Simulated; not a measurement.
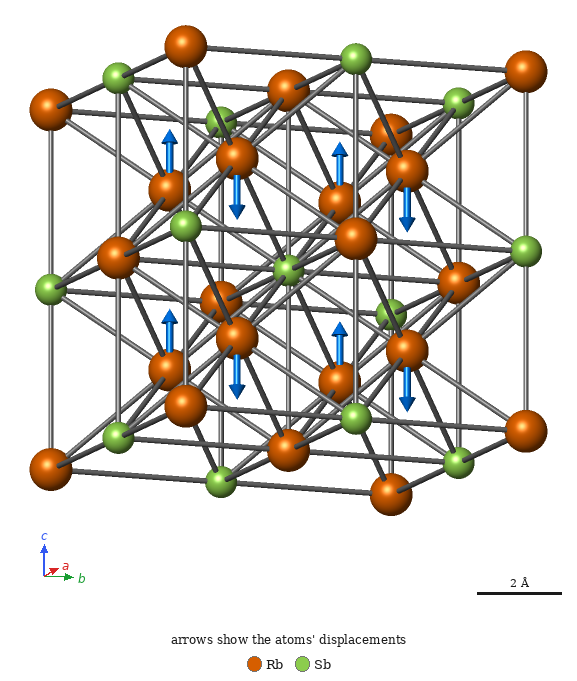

One vibrational mode of a crystal of Rb3Sb at the zone centre of a doubled cell. The blue arrows are the displacements of the atoms (eigenvector over the root of the mass), of arbitrary overall length and sign. The picture is a ball-and-stick view of the conventional cell (2 times the calculation's cell), seen from a free direction. Lengths and directions refer to the drawn axes.

All numbers below come from an electronic-structure code, DFT PBEsol, scalar-relativistic, plane waves, PAW. (plane-wave cutoff 420 eV; k-point mesh 6 × 6 × 4; occupations gaussian; smearing width 0.05 eV; no spin polarisation)

Frequencies are those without the non-analytic (LO–TO) term.

### What mode is this, and where does it lie in the spectrum?

This is a doubly degenerate mode (one member of the set is drawn) at 60 cm⁻¹, level 6 of 11, counted from below (1 lower level is imaginary, so the structure is unstable) (the three translations aside). The Rb (4a) and Sb atoms stay at rest; all motion is along c; atoms of one kind move against one another, with no net shift of their sublattice. It changes sign from one half of the doubled cell to the other: it belongs to the zone boundary, q = (0, 1/2, 1/2) in the reciprocal vectors of the undoubled cell.

Run time: the PBEsol phonon run behind this took 2.4 min (wall time) on 2 threads of Arm Neoverse V1, with a peak memory of 1.1 GiB. Launch command: `dft run input.yaml --threads 2 --pin off --max-ram 5120MiB --backend cpu --events-out ev --progress --plain --runs-dir out`. The host was shared, so the time is rough. The program was a development build.
